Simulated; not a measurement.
Input of the run:

```
crystal:
  lattice:
    - [4.5114405016, 0.0, 0.0]
    - [-2.2557202508, 3.9106920069, 0.0]
    - [0.0, 0.0, 25.7671607523]
  atoms:
    - { symbol: Si, position: [0.1649403353, 0.3298806706, 0.329877245] }
    - { symbol: Si, position: [0.8350596647, 0.6701193294, 0.329877245] }
    - { symbol: Mo, position: [0.5, 0.0, 0.329877245] }
    - { symbol: Si, position: [0.6649403353, 0.3298806706, 0.4174196899] }
    - { symbol: Si, position: [0.3350596647, 0.6701193294, 0.4174196899] }
    - { symbol: Mo, position: [0.0, 0.0, 0.4174196899] }
    - { symbol: Si, position: [0.1647593328, 0.3295186656, 0.5058003902] }
    - { symbol: Si, position: [0.8352406672, 0.6704813344, 0.5058003902] }
    - { symbol: Mo, position: [0.5, 0.0, 0.5039821494] }
    - { symbol: Si, position: [0.6626284247, 0.3252568493, 0.5924683851] }
    - { symbol: Si, position: [0.3373715753, 0.6747431507, 0.5924683851] }
    - { symbol: Mo, position: [0.0, 0.0, 0.588736513] }
    - { symbol: Se, position: [0.6686857877, -0.1626284247, 0.6825054684] }
basis:
  ecutwfc: 420
kpoints:
  mp_grid: { grid: [9, 9, 1] }
hamiltonian:
  xc: pbesol
scf:
  occupations: { method: gaussian, width: 0.1 }
output:
  forces: true
  eigenvalues: true
  write_density: true
  write_potential: true
  elf: true
  volumetric_format: npy
relax:
  adjacent_minimum: "off"
  f_tol: 0.03
  max_steps: 70
  constraints: [{ sites: [0, 1, 2, 3, 4, 5] }]
efield:
  axis: 3
  dipole_correction: true
  ramp_width: 0.04
```

Run as:
```bash
dft run input.yaml --threads 1 --pin off --max-ram 2560MiB --backend cpu --events-out ev --progress --plain --runs-dir out
```

What does the potential across the slab give for the work function?

The work function is 4.11 eV on the top face and 4.15 eV on the bottom face. The two vacuum levels nearly agree, so the slab has next to no dipole along its normal. The outermost atoms are 8.6 Å apart, which leaves 17.1 Å of vacuum in a cell 25.8 Å high.

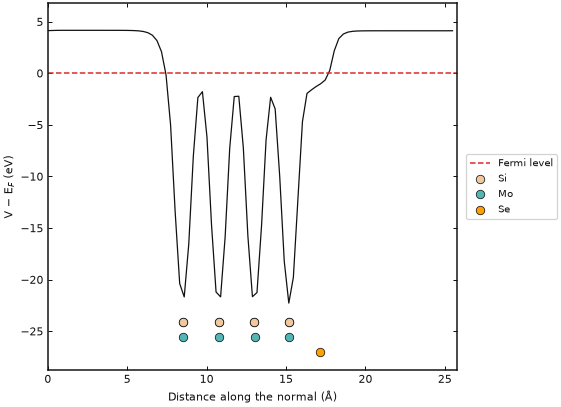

Plane-averaged electrostatic potential energy of an electron across the slab; circles at the bottom mark the heights of the atoms (positions after relaxation).

The PBEsol relaxation behind this (13 atoms in its input) took 27 min of wall time on one thread of Intel Xeon Platinum 8375C (Ice Lake), with a peak memory of 1.2 GiB. The host was shared, and the program was a development build.
